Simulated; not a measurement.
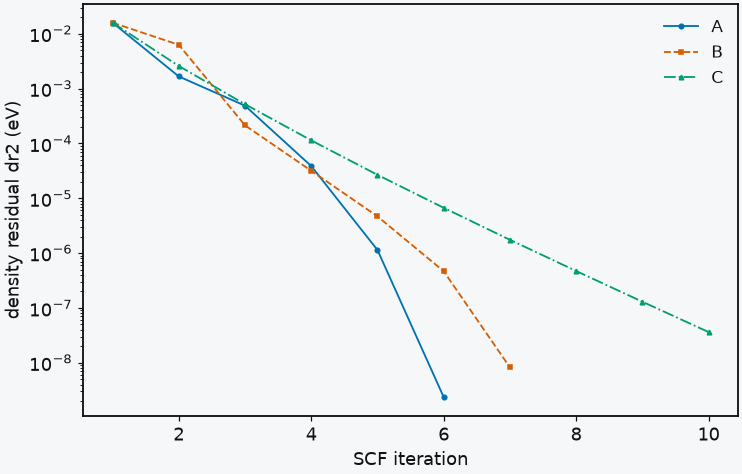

The same cell was run with different SCF settings; each curve is one run.
- system: HO (P4_12_12, 16 atoms in the cell)
- method: unnamed code, DFT, PBE, PAW, plane waves, scalar-relativistic; cutoff 420 eV, 4×4×2 k-mesh, Fermi–Dirac smearing of 0.05 eV
All start from atomic densities corrected by a trained network.
Iteration limit: 60.

A: Broyden, beta 1.0, history 3, no preconditioner
B: Broyden, beta 0.3, preconditioner kerker_dos
C: linear mixing, beta 0.5, no preconditioner

> How did each run end?

Run A converged in 6 iterations. Run B converged in 7 iterations. Run C converged in 10 iterations.

The converged runs agree in energy within 1 meV per atom.

Timing: 3 timed runs behind this (inputs of 16 atoms) needed 2.1 to 2.5 s of wall time each, on 2 threads of Arm Neoverse V2. The hosts were shared, and the program was a development build.
